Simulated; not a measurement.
RbAlF4: several calculations on one system

**1. Relaxation**

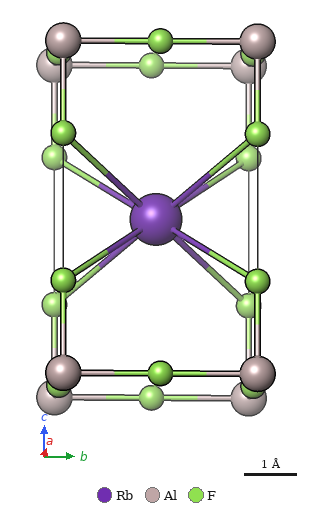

Starting structure of a crystal of RbAlF₄ (set up in P4/mmm). The picture is a ball-and-stick view of the cell of the calculation, seen from a free direction.

Case: volume × 1.03, shape and atoms relaxed.

The calculation used DFT PBE, scalar-relativistic, plane waves, PAW.

Input
```yaml
crystal:
  lattice:
    - [3.7560668641, 0.0, 0.0]
    - [0.0, 3.7560668641, 0.0]
    - [0.0, 0.0, 6.4691487735]
  atoms:
    - { symbol: Rb, position: [0.5, 0.5, 0.5] }
    - { symbol: Al, position: [0.0, 0.0, 0.0] }
    - { symbol: F, position: [0.5, 0.0, 0.0] }
    - { symbol: F, position: [0.0, 0.5, 0.0] }
    - { symbol: F, position: [0.0, 0.0, 0.2783755148] }
    - { symbol: F, position: [0.0, 0.0, 0.7216244852] }
basis:
  ecutwfc: 420
kpoints:
  mp_grid: { grid: [6, 6, 4] }
hamiltonian:
  xc: pbe
scf:
  occupations: { method: gaussian, width: 0.02 }
output:
  forces: true
  stress: true
  eigenvalues: true
  write_density: true
  write_potential: true
  elf: true
  volumetric_format: npy
relax:
  adjacent_minimum: "off"
  f_tol: 0.01
  max_steps: 30
  cell: { stress_tol: 0.1, fix: [volume] }
```

Run as
```bash
dft run input.yaml --threads 1 --pin off --max-ram 2560MiB --backend cpu --events-out ev --progress --plain --runs-dir out
```

Q: Where does the relaxation end?

A: After 3 accepted moves (4 points after the start) the energy has fallen by 6.0 meV per cell of the calculation. The largest force component goes from 0.29 to 0.00011 eV/Å. Pressure: −2.11 GPa at the start and −1.41 GPa at the end. The SCF was repeated once at an unchanged geometry on a basis and grid sized afresh for the cell, which shifted the energy by 0.1 meV per cell of the calculation at most. The largest moves relative to the cell, 0.023 Å, are those of F5 and F6. F5 goes along −c. Rb and Al stay in place. The drawn cell changes at constant volume: a = b 3.756 → 3.746 Å (−0.3 %), c 6.469 → 6.504 Å (+0.5 %). Near-neighbour distances that change, for instance: Al2–F5 1.801 → 1.787 Å, Rb1–F5 3.018 → 3.027 Å, Al2–F3 1.878 → 1.873 Å. The space group stays P4/mmm (No. 123).

**2. Relaxation**

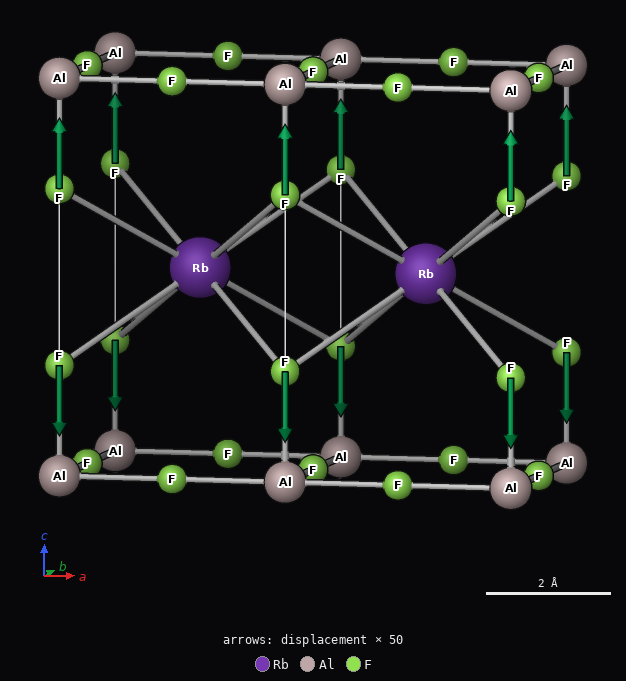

This is a relaxation of crystalline RbAlF4 (set up in P4/mmm). The starting structure is drawn; green arrows show the displacements (the part carried along by the change of the cell is left out), 50 times their true length.

The picture is a ball-and-stick view of the cell of the calculation, repeated 2 × 1 × 1 with one cell outlined, seen slightly off an axis.

All numbers below come from DFT PBE, scalar-relativistic, plane waves, PAW; settings changed.

Input file:
```yaml
crystal:
  lattice:
    - [3.7560668641, 0.0, 0.0]
    - [0.0, 3.7560668641, 0.0]
    - [0.0, 0.0, 6.4691487735]
  atoms:
    - { symbol: Rb, position: [0.5, 0.5, 0.5] }
    - { symbol: Al, position: [0.0, 0.0, 0.0] }
    - { symbol: F, position: [0.5, 0.0, 0.0] }
    - { symbol: F, position: [0.0, 0.5, 0.0] }
    - { symbol: F, position: [0.0, 0.0, 0.2783755148] }
    - { symbol: F, position: [0.0, 0.0, 0.7216244852] }
basis:
  ecutwfc: 420
  ecutrho_ratio: 8
kpoints:
  mp_grid: { grid: [8, 8, 5] }
hamiltonian:
  xc: pbe
scf:
  occupations: { method: gaussian, width: 0.02 }
output:
  forces: true
  eigenvalues: true
  stress: true
relax:
  adjacent_minimum: "off"
  f_tol: 0.01
  max_steps: 30
  cell: { stress_tol: 0.1, fix: [volume] }
```

Command:
```bash
dft run input.yaml --threads 1 --pin off --max-ram 2560MiB --backend cpu --events-out ev --progress --plain --runs-dir out
```

Atoms of which element are displaced furthest, and by how much?

Answer. Fluorine: up to 0.023 Å, against 0.000 Å for rubidium.

What did the optimiser do to the structure, and how much energy did it gain?

Answer. The largest moves relative to the cell, 0.023 Å, are those of F5 and F6. F5 goes along −c. Rb and Al stay in place. The drawn cell changes at constant volume: a = b 3.756 → 3.746 Å (−0.3 %), c 6.469 → 6.505 Å (+0.5 %). Among the contacts that change: Al2–F5 1.801 → 1.787 Å, Rb1–F5 3.018 → 3.027 Å, Al2–F3 1.878 → 1.873 Å. The space group stays P4/mmm (No. 123). After 3 accepted moves (4 points after the start) the energy has fallen by 1.0 meV per atom. The largest force component goes from 0.29 to under 0.0001 eV/Å. Pressure: −2.11 GPa at the start and −1.41 GPa at the end. At 1 point the geometry stayed and the basis and grid were re-selected for the new cell (energy shift of less than 0.05 meV per atom at most each time).

**3. A change**

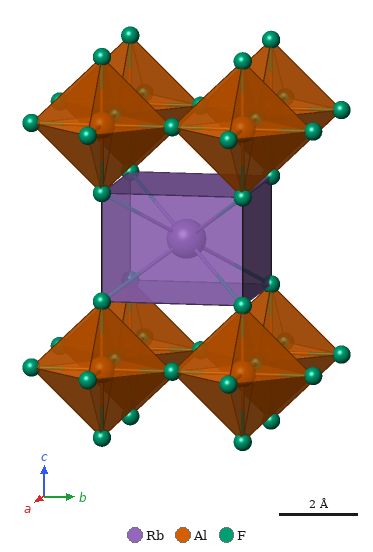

The starting point is a crystal of RbAlF$_{4}$ (set up in P4/mmm). A polyhedral model of the cell of the calculation, seen slightly off an axis.

The calculation used an electronic-structure code, DFT PBE, scalar-relativistic, plane waves, PAW. (plane-wave cutoff 420 eV; k-point mesh 6 × 6 × 4; occupations gaussian; smearing width 0.02 eV; no spin polarisation)

Change: The volume is changed by −6.0 %. The cell's shape and the atoms are relaxed at that volume.

Input
```yaml
crystal:
  lattice:
    - [3.6536128497, 0.0, 0.0]
    - [0.0, 3.6536128497, 0.0]
    - [0.0, 0.0, 6.2396372972]
  atoms:
    - { symbol: Rb, position: [0.5, 0.5, 0.5] }
    - { symbol: Al, position: [0.0, 0.0, 0.0] }
    - { symbol: F, position: [0.5, 0.0, 0.0] }
    - { symbol: F, position: [0.0, 0.5, 0.0] }
    - { symbol: F, position: [0.0, 0.0, 0.2818903514] }
    - { symbol: F, position: [0.0, 0.0, 0.7181096486] }
basis:
  ecutwfc: 420
kpoints:
  mp_grid: { grid: [6, 6, 4] }
hamiltonian:
  xc: pbe
scf:
  occupations: { method: gaussian, width: 0.02 }
output:
  forces: true
  stress: true
  eigenvalues: true
  write_density: true
  write_potential: true
  elf: true
  volumetric_format: npy
relax:
  adjacent_minimum: "off"
  f_tol: 0.01
  max_steps: 30
  cell: { stress_tol: 0.1, fix: [volume] }
```

Launched with:
```bash
dft run input.yaml --threads 1 --pin off --max-ram 2560MiB --backend cpu --events-out ev --progress --plain --runs-dir out
```

Q: Predict the response.

A: It costs 10.0 meV per atom. Pressure: 0.0 GPa before, 3.8 GPa after. The drawn cell changes as follows: a = b 3.719 → 3.664 Å (−1.5 %), c 6.406 → 6.205 Å (−3.1 %); the volume changes by −6.0 %. The largest moves relative to the cell, 0.044 Å, are those of F5 and F6. F5 goes along +c. Rb and Al stay in place. Among the bonded contacts that change: F–Rb 2.989 → 2.913 Å, Al–F 1.860 → 1.832 Å, Al–F 1.783 → 1.771 Å. The space group stays P4/mmm (No. 123).

Drawn alike, the variant:

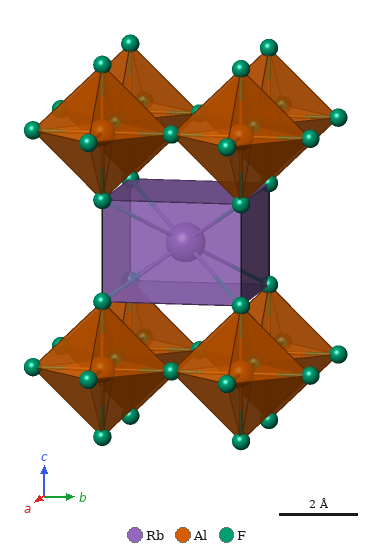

Run times: 4 timed runs behind this (inputs of 6 atoms) took 18 to 45 s of wall time each, on one thread of Arm Neoverse V2. Among them: PBE fixed-volume relaxation (2 runs), 18 to 19 s each; PBE single point, 45 s. This isn't a like-for-like benchmark. The hosts were shared with other jobs. The program was a development build.
